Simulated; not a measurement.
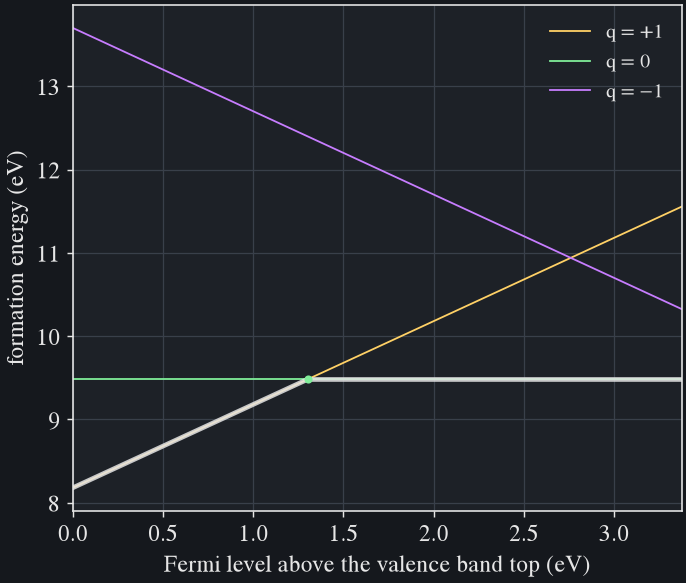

Plotted: formation energy of each charge state against the Fermi level for substitution (removed N, added Bi) in Al₃GaN₄. The thick line follows the lowest charge state; the axis spans the host's computed gap.

The given structure:
```xyz
8
Lattice="5.0830 0.0000 -0.0002 0.0000 3.1511 0.0000 -0.0036 0.0000 5.4554" Properties=species:S:1:pos:R:3 pbc="T T T"
Al    2.5419    1.5756    0.9126
Al    0.0006    1.5756    4.5553
Al    0.0034    0.0000    1.8085
Ga    2.5361    0.0000    3.6343
N     0.5572    0.0000    3.6349
N     0.6236    1.5756    0.9121
N     3.1779    1.5756    4.5890
N     3.1691    0.0000    1.7745
```

How it was computed, with an electronic-structure code: charge states of a point defect in a periodic supercell, each relaxed, energies over the elements' standard states with the Fermi level at the host's valence band top, point-charge and potential alignment terms added, no band filling term, levels over that top; plane waves with PAW datasets; energies extrapolated to zero smearing. Level: PBE, allowed, no spin-orbit coupling.

host atoms in supercell 32; wave cutoff 420 eV; k mesh 2×2×2; occupations Gaussian; smearing width 0.01 eV; k shift (0.5, 0.5, 0.5) (mesh steps); start displacement 0.05 Å; defect kind substitution; removed element N; added element Bi; defect place (0.1101, 0, 0.6663) (fraction of the host cell vector); host gap 3.374 eV; static dielectric xx yy zz (10.14, 8.78, 8.82).

### Where do the charge transition levels lie?

The stable charge changes at 1.30 eV (+1/0) above the valence band top.

### Which charge is stable in p-type, intrinsic and n-type conditions?

Of the charges run, the lowest is +1 at the valence band top, 0 at mid-gap and 0 at the conduction band bottom, 3.37 eV higher.

### What is the formation energy at mid-gap?

With the Fermi level at mid-gap the formation energy is 9.5 eV against the elements' standard states.

Caveats: a crossing between the sampled k points may be missed; bands overlap; charged cell in a neutralising background; coarse k mesh; potential alignment in doubt; random start near the defect, other minima possible; small supercell; starting moments lost.

Wall times with 32 atoms in the input: PBE single point, 3.3 s; PBE relaxation (3 runs), 33 to 69 s each. They ran on 4 threads of Intel Xeon Platinum 8488C (Sapphire Rapids). Launch command: `dft run input.yaml --threads 4 --pin off --max-ram 10240MiB --backend cpu --events-out ev --progress --plain --runs-dir out`. The times give a sense of scale, and aren't a controlled comparison. The machines were shared, and the program was a development build.
